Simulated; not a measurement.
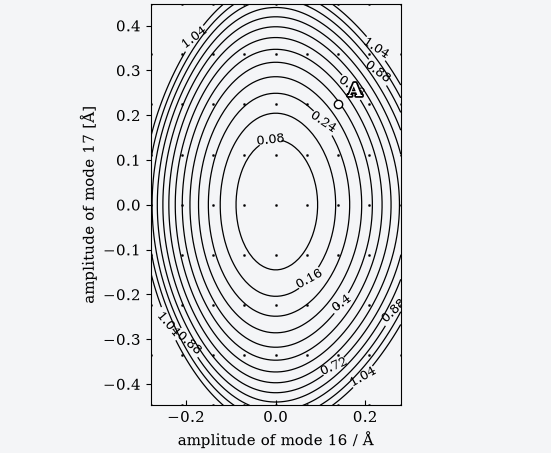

LiNbO₃ (R-3, No. 148; 10 atoms in the cell). The energy is mapped over two normal modes frozen in (zone-centre modes of the 10-atom cell of this scan). The first coordinate is: amplitude of mode 16 (286 cm⁻¹), largest displacement; the second: amplitude of mode 17 (290 cm⁻¹), largest displacement. Nothing is relaxed (the cell and all other modes fixed). The grid has 9 × 9 points; 45 points were computed and 36 follow by symmetry. Points are written as (first, second). All energies are given in eV per cell relative to the lowest grid point. The calculation used DFT PBEsol, scalar-relativistic, plane waves, PAW. Settings: cutoff 520 eV, k-mesh 6×6×6, gaussian smearing 0.05 eV, no spin polarisation.

Drawn: contour lines labelled in eV (none above 1.04), dots at the grid points, the point A. Between grid points the surface is interpolated.

Question: Is A at rest? If not, where is it pushed?

Answer: A, at (0.140 Å, 0.224 Å), is not a stationary point. The computed force is 2.7 eV for each Å towards smaller values of the first coordinate and 1.9 eV for each Å towards smaller values of the second coordinate.

PAW datasets: the set soft_1.

Run time: the run behind this (10 atoms in its input) took 20 min of wall time on 4 threads of Arm Neoverse N1. The command was `dft run input.yaml --threads 4 --pin off --max-ram 8192MiB --backend cpu --events-out ev --progress --plain --runs-dir out`. The host was shared, so the time is rough. The program was a development build.
